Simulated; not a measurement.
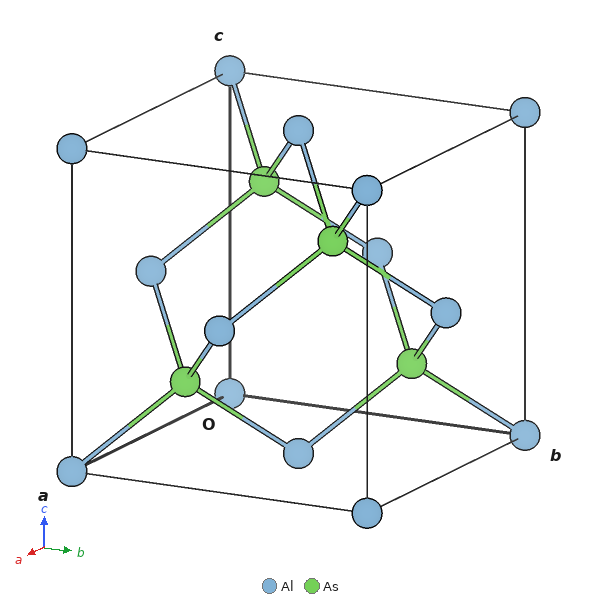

Crystal: AlAs, the end point of a relaxation with DFT PBEsol, scalar-relativistic, plane waves, PAW. One unit cell is drawn above. The drawing is computed from the coordinates (standard cell, symmetry found to 0.002 Å).

```xyz
8
Lattice="5.6746 0.0000 0.0000 0.0000 5.6746 0.0000 0.0000 0.0000 5.6746" Properties=species:S:1:pos:R:3 pbc="T T T"
Al    0.0000    0.0000    0.0000
As    1.4186    1.4186    4.2559
Al    0.0000    2.8373    2.8373
As    1.4186    4.2559    1.4186
Al    2.8373    0.0000    2.8373
As    4.2559    1.4186    1.4186
Al    2.8373    2.8373    0.0000
As    4.2559    4.2559    4.2559
```

> What is its point group?

-43m (Td), order 24, cubic system: three −4 axes, four threefold axes, six mirror planes.

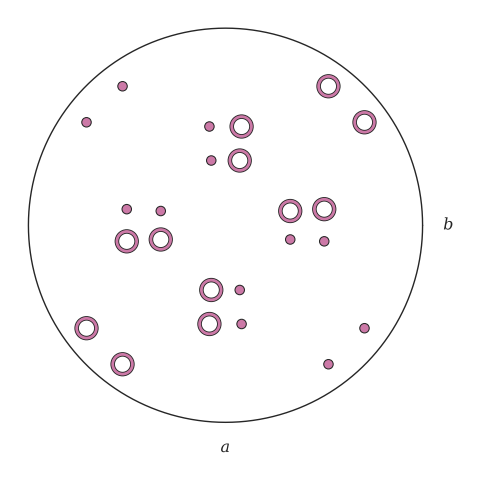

Stereographic projection: filled dots lie in the upper hemisphere, open rings in the lower. The poles are one general form. The c axis points at the viewer.

> What does this class allow?

Class -43m is not centrosymmetric; not polar, but piezoelectricity is allowed; it is not chiral. Its Laue class is m-3m.

Cost: a run of the PBEsol cell relaxation behind this (2 atoms in its input) took 11 s of wall time on one thread of Intel Xeon Platinum 8375C (Ice Lake), with a peak memory of 0.38 GiB. Command: `dft run input.yaml --threads 1 --pin off --max-ram 4096MiB --backend cpu --events-out ev --progress --plain --runs-dir out`. The host was shared, so the time is rough. The program was a development build.
